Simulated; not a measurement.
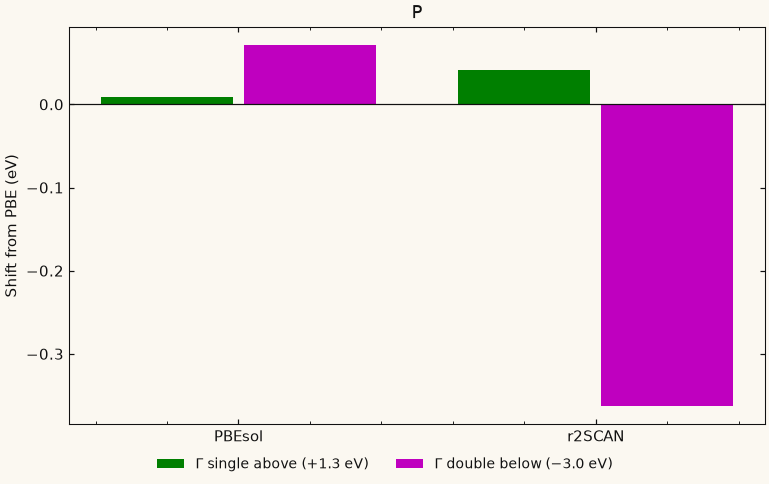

Levels near the Fermi level of P, space group R-3m (No. 166), 2 atoms in the primitive cell (a = 3.451 Å, c = 9.389 Å (hexagonal axes)), a metal, by three methods on one cell, as shifts from PBE. Each level is counted from the Fermi level of its run and named by k point, degeneracy (spin aside) and side; the legend gives its PBE energy.

> Which method departs most from PBE, and how?

r2SCAN: it moves Γ single above by +0.04 eV and Γ double below by −0.36 eV. At these levels the other method stays within 0.07 eV of PBE.

| method | Γ single above (eV) | Γ double below (eV) |
| --- | --- | --- |
| PBE | 1.26 | −2.97 |
| PBEsol | 1.27 | −2.90 |
| r2SCAN | 1.30 | −3.34 |

Settings. PBE: all-electron LAPW, 9×9×9 k mesh, Fermi-Dirac smearing of 0.05 eV. PBEsol: all-electron LAPW, 9×9×9 k mesh, Gaussian smearing of 0.1 eV. r2SCAN: all-electron LAPW, 9×9×9 k mesh, tetrahedron occupations. No run carries moments or holds spin-orbit coupling.

This isn't the form of P at room conditions, which is orthorhombic. The meshes or smearings differ, which moves the Fermi levels by some hundredths of an eV or more.

Wall-clock times with 2 atoms in the input: PBE single point, 7.4 s on one thread of Intel Xeon Platinum 8488C (Sapphire Rapids); PBEsol single point, 8.1 s on one thread of Intel Xeon at 2.7 GHz; r2SCAN single point, 28 s on one thread of Intel Xeon at 2.7 GHz. Each time covers all that its run computed. The hosts were shared with other jobs. The program was a development build.
